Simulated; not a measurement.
Nudged elastic band of Mg8CuO8 (charge +1) (part 1 of 2)

System: Mg8CuO8 (defect cell, 17 atoms in the cell, total charge +1).
Method: DFT PBE, scalar-relativistic, plane waves, PAW, PAW set soft_1, no spin polarisation.

The structure derives from an entry of the Crystallography Open Database. One setting was made poor on purpose. It belongs to a series of runs on one base structure; here: band between the two ends. Figures and captions count atoms from 1; the log counts them from 0 in places.

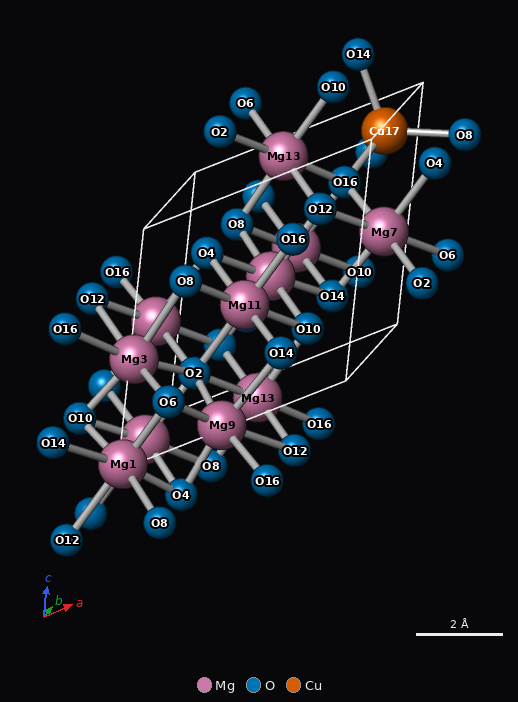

The input geometry (ball-and-stick view of the cell of the calculation, seen slightly off an axis; bonded neighbours outside the cell are drawn too; atoms are numbered from 1 in the order of the input). An atom can appear more than once, as a periodic image.

**The input**
```yaml
crystal:
  lattice:
    - [0.0, 4.198, 4.198]
    - [4.198, 0.0, 4.198]
    - [4.198, 4.198, 0.0]
  atoms:
    - { symbol: Mg, position: [0.0162867, 0.0150857, 0.0170344] }
    - { symbol: O, position: [0.25067962, 0.2492117, 0.25150048] }
    - { symbol: Mg, position: [0.01628561, 0.01510757, 0.45148295] }
    - { symbol: O, position: [0.25066526, 0.24921999, 0.74853564] }
    - { symbol: Mg, position: [0.01697332, 0.44832431, 0.01732331] }
    - { symbol: O, position: [0.25067106, 0.74681396, 0.25121965] }
    - { symbol: Mg, position: [-0.00222192, 0.49936188, 0.50139494] }
    - { symbol: O, position: [0.27144216, 0.74140655, 0.74354272] }
    - { symbol: Mg, position: [0.45042369, 0.01544493, 0.01702157] }
    - { symbol: O, position: [0.74799272, 0.24932228, 0.25129541] }
    - { symbol: Mg, position: [0.50063234, -0.00348258, 0.50138001] }
    - { symbol: O, position: [0.7429404, 0.26949796, 0.74373442] }
    - { symbol: Mg, position: [0.5007967, 0.49949328, -0.00164112] }
    - { symbol: O, position: [0.74279121, 0.74148016, 0.27247477] }
    - { symbol: Mg, position: [0.50078866, 0.49950171, 0.5012737] }
    - { symbol: O, position: [0.7427645, 0.7414862, 0.74316045] }
    - { symbol: Cu, position: [0.87492938, 0.8724259, 0.87625649] }
total_charge: 1
basis:
  ecutwfc: 420.0
kpoints:
  mp_grid: { grid: [2, 2, 2] }
hamiltonian:
  xc: pbe
  pseudopotentials: { kind: paw, paw: { folder: soft_1 } }
scf:
  occupations: { method: gaussian, width: 0.02 }
  lower_state_search: "off"
  max_iter: 54
neb:
  images: 3
  f_tol: 0.05
  max_iterations: 50
  order_check: false
  spring: 100.0
  optimiser: fire
  final_atoms:
    - { symbol: Mg, position: [0.04991921, -0.01648987, -0.01709931] }
    - { symbol: O, position: [0.2289515, 0.25713315, 0.25656098] }
    - { symbol: Mg, position: [-0.00049278, 0.00224345, 0.4987152] }
    - { symbol: O, position: [0.24961502, 0.25201949, 0.74872726] }
    - { symbol: Mg, position: [-0.00051006, 0.49932347, 0.00167321] }
    - { symbol: O, position: [0.24958814, 0.74936259, 0.2514318] }
    - { symbol: Mg, position: [-0.00045894, 0.4993367, 0.49869928] }
    - { symbol: O, position: [0.24959037, 0.7494263, 0.74876259] }
    - { symbol: Mg, position: [0.4836387, -0.01650023, -0.01709975] }
    - { symbol: O, position: [0.75732752, 0.25713127, 0.25655276] }
    - { symbol: Mg, position: [0.48387021, -0.01635186, 0.54858273] }
    - { symbol: O, position: [0.75746146, 0.25735454, 0.72770673] }
    - { symbol: Mg, position: [0.48374269, 0.54959759, -0.01710389] }
    - { symbol: O, position: [0.75733562, 0.7286665, 0.25663733] }
    - { symbol: Mg, position: [0.50240168, 0.4993333, 0.49870046] }
    - { symbol: O, position: [0.75219653, 0.74942837, 0.74875946] }
    - { symbol: Cu, position: [0.62548208, 1.12509645, 1.12388953] }
```

Run on 1 thread of AMD EPYC (Zen 5), 24 GiB of memory available, shared host.

Launched with:
```bash
dft run input.yaml --threads 1 --pin off --max-ram 3072MiB --backend cpu --events-out ev --progress --plain --runs-dir out
```

**Output**
```
Warning: neb: disabling space-group detection — the band's intermediate images generally break the endpoint symmetry, so no spatial operation reduces the k-mesh or symmetrises the density, except that a semilocal band can use its path's symmetry ahead of convergence; time reversal is kept, so that k and −k are solved as one point where they differ and the mesh holds both, and exact exchange and, on two spinor components, a DFT+U term hold to it where the run has them: on two components no moment then forms, and a state that bears one, which a typed moment (crystal.atoms[].spin; refused beside efield: under a hybrid functional) reaches, can lie lower, under hf by electronvolts; crystal.symmetry.detect: false (a key that needs symmetry detection or time reversal refuses this as the deck is read) with time_reversal: false beside it drops time reversal too
Engine: dft, x86_64-unknown-linux-gnu
Pseudopotentials: kind: paw
Pseudopotential: Mg, paw, valence charge 10, recommended cutoff 420 eV (normal), [file]
Pseudopotential: O, paw, valence charge 6, recommended cutoff 420 eV (normal), [file]
Pseudopotential: Cu, paw, valence charge 19, recommended cutoff 420 eV (normal), [file]
Functional definition: PBE
  parameter kappa = 0.804
  parameter beta = 0.06672455060314922
  exchange = pbe_x(kappa = kappa, mu = beta*pi^2/3)
  correlation = pbe_c(beta = beta)
NEB image 0
Crystal: 17 atoms, lattice volume = 147.964 Å³
Basis set: ecut = 420 eV, 2891 PW (Γ), exchange–correlation on 80×80×80 points (8 copies of the dense FFT grid, shifted against one another)
Bands: 90, of which v1, the nominal top of the filled ones, is band 73 counted from 1 (72 counted from 0)
Symmetry: 1 space group operations
k-points: 8
Non-local potential: Mg, projectors of the file, l = 0: 3, l = 1: 2, l = 2: 1
Non-local potential: O, projectors of the file, l = 0: 2, l = 1: 2, l = 2: 1
Non-local potential: Cu, projectors of the file, l = 0: 3, l = 1: 2, l = 2: 3, l = 3: 1
PAW form: soft (Blöchl's): semilocal exchange-correlation on the pseudo side does not see the compensation charge
PAW one-centre angular grid: Mg, 110 points (default); XC on 64 Gauss nodes
PAW one-centre angular grid: O, 110 points (default); XC on 64 Gauss nodes
PAW one-centre angular grid: Cu, 590 points (default); XC on 64 Gauss nodes
Initial density: superposition of atomic densities (chi_scale 0.1, normalization cell, long waves kept (reshape's long-wave potential 0.08 eV rms))
Initial wavefunctions: pseudopotential atomic-orbital guess
Functional: x = pbe(κ = 0.804, μ = 0.2195149727645171), c = pbe(β = 0.06672455060314922)
SCF iter   1: F=—  HF=-26583.794237 eV  |F-HF|=—  |Δ(HF+E_count)|=         —  Δρ=1.16e-1  dr2=1.30e1  ethr=3.10e-3  ⟨swp⟩=6.0  Hψ=2678  notcnv=0  defer=7
preconditioner: auto → Resta (q_TF=auto, 2.722 Å⁻¹)  ε∞=3.8  [insulator: Δε(μ)=3.462 eV  Ē_g=15.617 eV  σ=0.020 eV  W_gap=1.00  n_scr=58 (ndim 8)  ℏωp=26.3 eV  f_vac=0.000  D(μ)=0.00/eV (n_scr^D=0)  ε∞_Penn≈3.8]
SCF iter   2: F=—  HF=-26581.480690 eV  |F-HF|=—  |Δ(HF+E_count)|=    2.31e0  Δρ=4.96e-2  dr2=2.36e0  ethr=3.10e-3  ⟨swp⟩=3.0  Hψ=1509  notcnv=0  defer=81
SCF iter   3: F=—  HF=-26581.273696 eV  |F-HF|=—  |Δ(HF+E_count)|=   2.07e-1  Δρ=2.76e-2  dr2=9.59e-1  ethr=1.61e-3  ⟨swp⟩=2.0  Hψ=1471  notcnv=0  defer=81
SCF iter   4: F=—  HF=-26581.335647 eV  |F-HF|=—  |Δ(HF+E_count)|=   6.20e-2  Δρ=1.31e-2  dr2=1.52e-1  ethr=6.57e-4  ⟨swp⟩=2.5  Hψ=1165  notcnv=0  defer=81
SCF iter   5: F=—  HF=-26581.373025 eV  |F-HF|=—  |Δ(HF+E_count)|=   3.74e-2  Δρ=5.53e-3  dr2=2.37e-2  ethr=1.04e-4  ⟨swp⟩=2.0  Hψ=1098  notcnv=0  defer=81
SCF iter   6: F=—  HF=-26581.370425 eV  |F-HF|=—  |Δ(HF+E_count)|=   2.60e-3  Δρ=1.66e-3  dr2=2.02e-3  ethr=1.62e-5  ⟨swp⟩=2.0  Hψ=1278  notcnv=0  defer=81
SCF iter   7: F=—  HF=-26581.371479 eV  |F-HF|=—  |Δ(HF+E_count)|=   1.05e-3  Δρ=6.02e-4  dr2=2.84e-4  ethr=1.39e-6  ⟨swp⟩=2.0  Hψ=1270  notcnv=0  defer=81
SCF iter   8: F=—  HF=-26581.371510 eV  |F-HF|=—  |Δ(HF+E_count)|=   3.13e-5  Δρ=1.27e-4  dr2=1.42e-5  ethr=1.94e-7  ⟨swp⟩=2.0  Hψ=814  notcnv=0  defer=81
SCF iter   9: F=—  HF=-26581.371232 eV  |F-HF|=—  |Δ(HF+E_count)|=   2.79e-4  Δρ=1.21e-5  dr2=3.87e-7  ethr=9.74e-9  ⟨swp⟩=2.0  Hψ=871  notcnv=0  defer=81
SCF iter  10: F=-26581.371231 eV  HF=-26581.371232 eV  |F-HF|=3.16e-8  |Δ(HF+E_count)|=   9.37e-8  Δρ=4.85e-6  dr2=4.33e-8  ethr=6.85e-11  ⟨swp⟩=4.0  Hψ=2408  notcnv=0
SCF 1 converged in 10 iterations: F = -26581.371231 eV  dr2 = 4.33e-8
  greatest PAW one-centre occupation: 1.000 electrons in one spin orbital (limit 2), on the Cu atom at site 16 (counted from 0), in its partial waves of l = 0
NSCF: frozen V_eff on 8 k-points
NEB image 4
SCF iter   1: F=—  HF=-26583.795253 eV  |F-HF|=—  |Δ(HF+E_count)|=         —  Δρ=1.16e-1  dr2=1.30e1  ethr=3.10e-3  ⟨swp⟩=6.0  Hψ=2681  notcnv=0  defer=7
preconditioner: auto → Resta (q_TF=auto, 2.722 Å⁻¹)  ε∞=3.8  [insulator: Δε(μ)=3.463 eV  Ē_g=15.618 eV  σ=0.020 eV  W_gap=1.00  n_scr=58 (ndim 8)  ℏωp=26.3 eV  f_vac=0.000  D(μ)=0.00/eV (n_scr^D=0)  ε∞_Penn≈3.8]
SCF iter   2: F=—  HF=-26581.481016 eV  |F-HF|=—  |Δ(HF+E_count)|=    2.31e0  Δρ=4.96e-2  dr2=2.36e0  ethr=3.10e-3  ⟨swp⟩=3.0  Hψ=1509  notcnv=0  defer=81
SCF iter   3: F=—  HF=-26581.273706 eV  |F-HF|=—  |Δ(HF+E_count)|=   2.07e-1  Δρ=2.76e-2  dr2=9.60e-1  ethr=1.61e-3  ⟨swp⟩=2.0  Hψ=1471  notcnv=0  defer=81
SCF iter   4: F=—  HF=-26581.335704 eV  |F-HF|=—  |Δ(HF+E_count)|=   6.20e-2  Δρ=1.31e-2  dr2=1.52e-1  ethr=6.57e-4  ⟨swp⟩=2.5  Hψ=1165  notcnv=0  defer=81
SCF iter   5: F=—  HF=-26581.373103 eV  |F-HF|=—  |Δ(HF+E_count)|=   3.74e-2  Δρ=5.55e-3  dr2=2.38e-2  ethr=1.04e-4  ⟨swp⟩=2.0  Hψ=1098  notcnv=0  defer=81
SCF iter   6: F=—  HF=-26581.370490 eV  |F-HF|=—  |Δ(HF+E_count)|=   2.61e-3  Δρ=1.67e-3  dr2=2.03e-3  ethr=1.63e-5  ⟨swp⟩=2.0  Hψ=1278  notcnv=0  defer=81
SCF iter   7: F=—  HF=-26581.371545 eV  |F-HF|=—  |Δ(HF+E_count)|=   1.05e-3  Δρ=6.04e-4  dr2=2.85e-4  ethr=1.39e-6  ⟨swp⟩=2.0  Hψ=1270  notcnv=0  defer=81
SCF iter   8: F=—  HF=-26581.371575 eV  |F-HF|=—  |Δ(HF+E_count)|=   3.03e-5  Δρ=1.27e-4  dr2=1.43e-5  ethr=1.95e-7  ⟨swp⟩=2.0  Hψ=814  notcnv=0  defer=81
SCF iter   9: F=—  HF=-26581.371293 eV  |F-HF|=—  |Δ(HF+E_count)|=   2.82e-4  Δρ=1.21e-5  dr2=3.87e-7  ethr=9.78e-9  ⟨swp⟩=2.0  Hψ=871  notcnv=0  defer=81
SCF iter  10: F=-26581.371292 eV  HF=-26581.371292 eV  |F-HF|=3.17e-8  |Δ(HF+E_count)|=   9.37e-8  Δρ=4.87e-6  dr2=4.34e-8  ethr=6.85e-11  ⟨swp⟩=4.0  Hψ=2408  notcnv=0
SCF 2 converged in 10 iterations: F = -26581.371292 eV  dr2 = 4.34e-8
NSCF: frozen V_eff on 8 k-points
NEB end point (image 0): max|allowed force component| = 1.469e-2 eV/Å (the criterion of neb.relax_end_points is 1.000e-2)
NEB end point (image 4): max|allowed force component| = 1.239e-2 eV/Å (the criterion of neb.relax_end_points is 1.000e-2)
NEB image 1
Initial density: superposition of atomic densities (chi_scale 0.1, normalization cell, long waves kept (reshape's long-wave potential 0.07 eV rms))
[...]
preconditioner: auto → Resta (q_TF=auto, 2.722 Å⁻¹)  ε∞=3.8  [insulator: Δε(μ)=3.870 eV  Ē_g=15.821 eV  σ=0.020 eV  W_gap=1.00  n_scr=58 (ndim 8)  ℏωp=26.3 eV  f_vac=0.000  D(μ)=0.00/eV (n_scr^D=0)  ε∞_Penn≈3.8]
  greatest PAW one-centre occupation: 1.001 electrons in one spin orbital (limit 2), on the Mg atom at site 8 (counted from 0), in its partial waves of l = 1
NEB image 2
preconditioner: auto → Resta (q_TF=auto, 2.722 Å⁻¹)  ε∞=3.7  [insulator: Δε(μ)=4.439 eV  Ē_g=15.977 eV  σ=0.020 eV  W_gap=1.00  n_scr=58 (ndim 8)  ℏωp=26.3 eV  f_vac=0.000  D(μ)=0.00/eV (n_scr^D=0)  ε∞_Penn≈3.7]
  greatest PAW one-centre occupation: 1.002 electrons in one spin orbital (limit 2), on the Mg atom at site 8 (counted from 0), in its partial waves of l = 1
NEB image 3
preconditioner: auto → Resta (q_TF=auto, 2.722 Å⁻¹)  ε∞=3.8  [insulator: Δε(μ)=3.876 eV  Ē_g=15.822 eV  σ=0.020 eV  W_gap=1.00  n_scr=58 (ndim 8)  ℏωp=26.3 eV  f_vac=0.000  D(μ)=0.00/eV (n_scr^D=0)  ε∞_Penn≈3.8]
NEB iter   1: max|band force component| = 8.482e0 eV/Å  barrier→ = 5.3866 eV  barrier← = 5.3866 eV  Δτ_max = 0.1725 Å  (51 SCF iters)
NEB image 1
Initial density: handed on by an earlier stage of this run
Initial wavefunctions: those handed on with the density
preconditioner: auto → Resta (q_TF=auto, 2.722 Å⁻¹)  ε∞=3.9  [insulator: Δε(μ)=3.126 eV  Ē_g=15.368 eV  σ=0.020 eV  W_gap=1.00  n_scr=58 (ndim 8)  ℏωp=26.3 eV  f_vac=0.000  D(μ)=0.00/eV (n_scr^D=0)  ε∞_Penn≈3.9]
  greatest PAW one-centre occupation: 1.000 electrons in one spin orbital (limit 2), on the Mg atom at site 8 (counted from 0), in its partial waves of l = 1
NEB image 2
preconditioner: auto → Resta (q_TF=auto, 2.722 Å⁻¹)  ε∞=3.9  [insulator: Δε(μ)=3.319 eV  Ē_g=15.332 eV  σ=0.020 eV  W_gap=1.00  n_scr=58 (ndim 8)  ℏωp=26.3 eV  f_vac=0.000  D(μ)=0.00/eV (n_scr^D=0)  ε∞_Penn≈3.9]
  greatest PAW one-centre occupation: 1.001 electrons in one spin orbital (limit 2), on the Mg atom at site 0 (counted from 0), in its partial waves of l = 1
NEB image 3
preconditioner: auto → Resta (q_TF=auto, 2.722 Å⁻¹)  ε∞=3.9  [insulator: Δε(μ)=3.135 eV  Ē_g=15.369 eV  σ=0.020 eV  W_gap=1.00  n_scr=58 (ndim 8)  ℏωp=26.3 eV  f_vac=0.000  D(μ)=0.00/eV (n_scr^D=0)  ε∞_Penn≈3.9]
NEB iter   2: max|band force component| = 2.216e0 eV/Å  barrier→ = 1.6831 eV  barrier← = 1.6831 eV  Δτ_max = 0.1876 Å  (27 SCF iters)
[... from here on the SCF iterations and repeated set-up lines of each step are left out, up to the last step ...]
NEB image 1
NEB image 2
NEB image 3
NEB iter   3: max|band force component| = 5.997e0 eV/Å  barrier→ = 2.7606 eV  barrier← = 2.7607 eV  Δτ_max = 0.0305 Å  (30 SCF iters)
NEB image 1
NEB image 2
NEB image 3
NEB iter   4: max|band force component| = 4.524e0 eV/Å  barrier→ = 2.0820 eV  barrier← = 2.0820 eV  Δτ_max = 0.0533 Å  (22 SCF iters)
NEB image 1
NEB image 2
NEB image 3
NEB iter   5: max|band force component| = 2.115e0 eV/Å  barrier→ = 1.2702 eV  barrier← = 1.2703 eV  Δτ_max = 0.0630 Å  (24 SCF iters)
NEB image 1
NEB image 2
NEB image 3
NEB iter   6: max|band force component| = 1.466e0 eV/Å  barrier→ = 0.9010 eV  barrier← = 0.9010 eV  Δτ_max = 0.0511 Å  (24 SCF iters)
NEB image 1
NEB image 2
NEB image 3
NEB iter   7: max|band force component| = 2.684e0 eV/Å  barrier→ = 1.0900 eV  barrier← = 1.0901 eV  Δτ_max = 0.0034 Å  (24 SCF iters)
NEB image 1
NEB image 2
NEB image 3
NEB iter   8: max|band force component| = 2.552e0 eV/Å  barrier→ = 1.0614 eV  barrier← = 1.0615 eV  Δτ_max = 0.0067 Å  (13 SCF iters)
NEB image 1
NEB image 2
NEB image 3
NEB iter   9: max|band force component| = 2.295e0 eV/Å  barrier→ = 1.0095 eV  barrier← = 1.0096 eV  Δτ_max = 0.0096 Å  (16 SCF iters)
NEB image 1
NEB image 2
NEB image 3
NEB iter  10: max|band force component| = 1.925e0 eV/Å  barrier→ = 0.9439 eV  barrier← = 0.9440 eV  Δτ_max = 0.0120 Å  (19 SCF iters)
NEB image 1
NEB image 2
NEB image 3
NEB iter  11: max|band force component| = 1.463e0 eV/Å  barrier→ = 0.8768 eV  barrier← = 0.8769 eV  Δτ_max = 0.0137 Å  (19 SCF iters)
NEB image 1
NEB image 2
NEB image 3
NEB iter  12: max|band force component| = 9.320e-1 eV/Å  barrier→ = 0.8203 eV  barrier← = 0.8204 eV  Δτ_max = 0.0147 Å  (19 SCF iters)
NEB image 1
NEB image 2
NEB image 3
NEB iter  13: max|band force component| = 5.326e-1 eV/Å  barrier→ = 0.7841 eV  barrier← = 0.7842 eV  Δτ_max = 0.0158 Å  (19 SCF iters)
NEB image 1
NEB image 2
NEB image 3
NEB iter  14: max|band force component| = 3.192e-1 eV/Å  barrier→ = 0.7722 eV  barrier← = 0.7723 eV  CI = image 2  Δτ_max = 0.0004 Å  (19 SCF iters)
NEB image 1
NEB image 2
NEB image 3
NEB iter  15: max|band force component| = 3.161e-1 eV/Å  barrier→ = 0.7708 eV  barrier← = 0.7709 eV  CI = image 2  Δτ_max = 0.0008 Å  (12 SCF iters)
NEB image 1
NEB image 2
NEB image 3
NEB iter  16: max|band force component| = 3.099e-1 eV/Å  barrier→ = 0.7683 eV  barrier← = 0.7684 eV  CI = image 2  Δτ_max = 0.0011 Å  (12 SCF iters)
NEB image 1
NEB image 2
NEB image 3
NEB iter  17: max|band force component| = 3.008e-1 eV/Å  barrier→ = 0.7648 eV  barrier← = 0.7649 eV  CI = image 2  Δτ_max = 0.0015 Å  (13 SCF iters)
NEB image 1
NEB image 2
NEB image 3
NEB iter  18: max|band force component| = 2.885e-1 eV/Å  barrier→ = 0.7607 eV  barrier← = 0.7608 eV  CI = image 2  Δτ_max = 0.0018 Å  (15 SCF iters)
NEB image 1
NEB image 2
NEB image 3
NEB iter  19: max|band force component| = 2.732e-1 eV/Å  barrier→ = 0.7564 eV  barrier← = 0.7565 eV  CI = image 2  Δτ_max = 0.0021 Å  (15 SCF iters)
NEB image 1
NEB image 2
NEB image 3
NEB iter  20: max|band force component| = 2.548e-1 eV/Å  barrier→ = 0.7521 eV  barrier← = 0.7522 eV  CI = image 2  Δτ_max = 0.0027 Å  (16 SCF iters)
NEB image 1
NEB image 2
NEB image 3
NEB iter  21: max|band force component| = 2.311e-1 eV/Å  barrier→ = 0.7476 eV  barrier← = 0.7476 eV  CI = image 2  Δτ_max = 0.0033 Å  (16 SCF iters)
NEB image 1
NEB image 2
NEB image 3
NEB iter  22: max|band force component| = 2.012e-1 eV/Å  barrier→ = 0.7430 eV  barrier← = 0.7430 eV  CI = image 2  Δτ_max = 0.0040 Å  (17 SCF iters)
NEB image 1
NEB image 2
NEB image 3
NEB iter  23: max|band force component| = 1.770e-1 eV/Å  barrier→ = 0.7384 eV  barrier← = 0.7385 eV  CI = image 2  Δτ_max = 0.0048 Å  (18 SCF iters)
NEB image 1
NEB image 2
NEB image 3
NEB iter  24: max|band force component| = 1.556e-1 eV/Å  barrier→ = 0.7341 eV  barrier← = 0.7342 eV  CI = image 2  Δτ_max = 0.0056 Å  (18 SCF iters)
NEB image 1
NEB image 2
NEB image 3
NEB iter  25: max|band force component| = 8.436e-2 eV/Å  barrier→ = 0.7309 eV  barrier← = 0.7309 eV  CI = image 2  Δτ_max = 0.0062 Å  (18 SCF iters)
NEB image 1
NEB image 2
NEB image 3
NEB iter  26: max|band force component| = 8.349e-2 eV/Å  barrier→ = 0.7299 eV  barrier← = 0.7299 eV  CI = image 2  Δτ_max = 0.0003 Å  (18 SCF iters)
NEB image 1
NEB image 2
NEB image 3
NEB iter  27: max|band force component| = 6.964e-2 eV/Å  barrier→ = 0.7298 eV  barrier← = 0.7299 eV  CI = image 2  Δτ_max = 0.0005 Å  (12 SCF iters)
NEB image 1
NEB image 2
NEB image 3
NEB iter  28: max|band force component| = 5.015e-2 eV/Å  barrier→ = 0.7297 eV  barrier← = 0.7297 eV  CI = image 2  Δτ_max = 0.0007 Å  (12 SCF iters)
NEB image 1
NEB image 2
NEB image 3
NEB iter  29: max|band force component| = 6.636e-2 eV/Å  barrier→ = 0.7295 eV  barrier← = 0.7296 eV  CI = image 2  Δτ_max = 0.0008 Å  (13 SCF iters)
NEB image 1
preconditioner: auto → Resta (q_TF=auto, 2.722 Å⁻¹)  ε∞=3.9  [insulator: Δε(μ)=3.100 eV  Ē_g=15.343 eV  σ=0.020 eV  W_gap=1.00  n_scr=58 (ndim 8)  ℏωp=26.3 eV  f_vac=0.000  D(μ)=0.00/eV (n_scr^D=0)  ε∞_Penn≈3.9]
NEB image 2
preconditioner: auto → Resta (q_TF=auto, 2.722 Å⁻¹)  ε∞=3.9  [insulator: Δε(μ)=3.470 eV  Ē_g=15.343 eV  σ=0.020 eV  W_gap=1.00  n_scr=58 (ndim 8)  ℏωp=26.3 eV  f_vac=0.000  D(μ)=0.00/eV (n_scr^D=0)  ε∞_Penn≈3.9]
NEB image 3
NEB image 1
NSCF: frozen V_eff on 8 k-points
NEB image 3
NSCF: frozen V_eff on 8 k-points
NEB image 2
NSCF: frozen V_eff on 8 k-points
the band table was solved once a step of the walk had ended and its energy, with any forces and stress, was formed, with the checks that follow a solve (2707 applications of the Hamiltonian). They found nothing against the state; the energy, forces and stress were not computed again (output.eigenvalues in the input reference)
NEB iter  30: max|band force component| = 4.322e-2 eV/Å  barrier→ = 0.7294 eV  barrier← = 0.7294 eV  CI = image 2  Δτ_max = 0.0000 Å  (13 SCF iters)
```

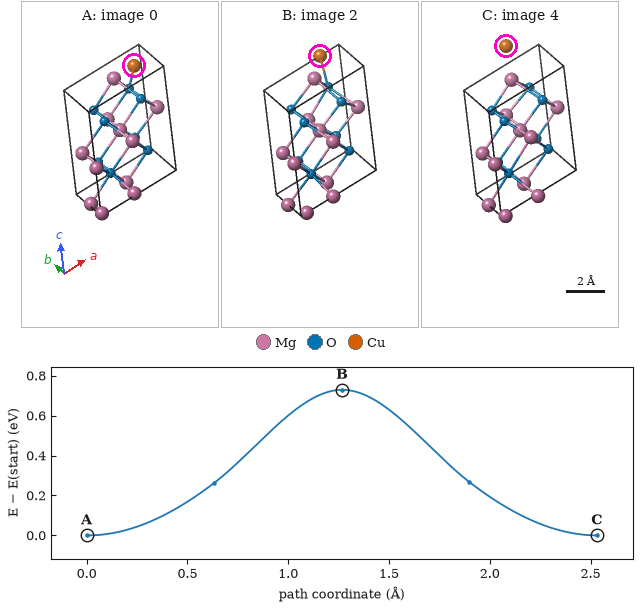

Images of the last band (counted from 0; ball-and-stick, reduced simulation cell, seen slightly off an axis), with the moving atom and its periodic copies ringed, above the energy along the path; the line is a cubic interpolation that uses the forces. The highest image is number 2, 0.729 eV above the start and 0.729 eV above the end (the climbing image); start and end have the same energy. The path is 2.53 Å long, and Cu17 moves most (2.10 Å). The band converged in 30 iterations.

The PBE path search behind this (17 atoms in its input) took 2.4 min of wall time on one thread of AMD EPYC 9B45 (Zen 5). The machine was shared with other jobs. The program was a development build.
